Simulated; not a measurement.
System: bcc Al, space group Im-3m, 1 atom in the primitive cell. The cell is scaled at fixed shape and fractional positions; at the middle volume, cubic a = 3.182 Å. Computed with an electronic-structure code: r2SCAN, built-in PAW, no spin polarisation, no spin-orbit coupling, 12×12×12 k mesh, 500 eV cutoff, Fermi-Dirac smearing of 0.05 eV.

It is a metal. At 16.12 Å³/atom some levels near the Fermi level are H triple above at +2.05 eV, P single above at +0.94 eV, P triple below at −1.19 eV and Γ band bottom at −12.02 eV (named by k point, degeneracy and side).

### How does each level move against the Fermi level from 15.15 Å³/atom to 17.08 Å³/atom?

H triple above goes from +2.18 to +1.96 eV, P single above goes from +1.33 to +0.61 eV, P triple below goes from −1.30 to −1.06 eV and Γ band bottom goes from −12.47 to −11.60 eV. The Fermi level lies 12.47 eV above the band bottom at the smallest volume and 11.60 eV at the largest, a power law of about V^−0.60; free electrons give V^−0.67, and a width of 11.9 eV for 3 electrons an atom at the middle volume, against 12.0 eV here.

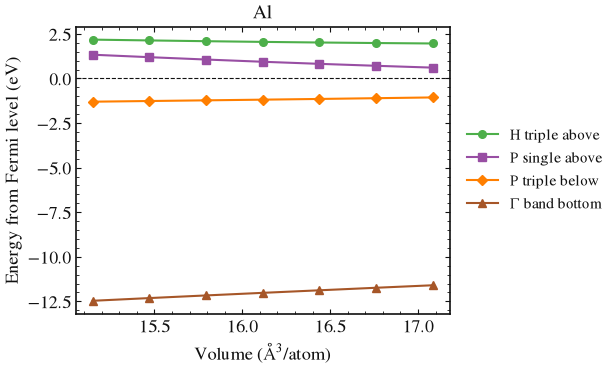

Levels at named k points against volume, from the Fermi level of each run. Each is named by its point, its degeneracy (spin aside) and its side of the Fermi level at the middle volume, where it is the nearest level on that side; the band bottom is the lowest valence level above the core-like shells.

| volume | H triple above (eV) | P single above (eV) | P triple below (eV) | Γ band bottom (eV) |
| --- | --- | --- | --- | --- |
| 15.15 Å³/atom | 2.18 | 1.33 | −1.30 | −12.47 |
| 15.47 Å³/atom | 2.13 | 1.20 | −1.26 | −12.31 |
| 15.79 Å³/atom | 2.09 | 1.06 | −1.23 | −12.17 |
| 16.12 Å³/atom | 2.05 | 0.94 | −1.19 | −12.02 |
| 16.44 Å³/atom | 2.02 | 0.82 | −1.15 | −11.88 |
| 16.76 Å³/atom | 1.99 | 0.71 | −1.10 | −11.74 |
| 17.08 Å³/atom | 1.96 | 0.61 | −1.06 | −11.60 |

The PAW data sets were made with another functional. This isn't the form of Al at room conditions, which is fcc. The Fermi level is that of this mesh and smearing. The pressure runs from 6 to −4 GPa along the series.

Cost: 7 timed runs behind this (r2SCAN single point) took 0.81 to 1.2 s of wall time each (median 0.92 s), on 2 threads of AMD EPYC 7R13 (Zen 3). Launch command: `dft run input.yaml --threads 2 --pin off --max-ram 5632MiB --backend cpu --events-out ev --progress --plain --runs-dir out`. The hosts were shared, and the program was a development build.
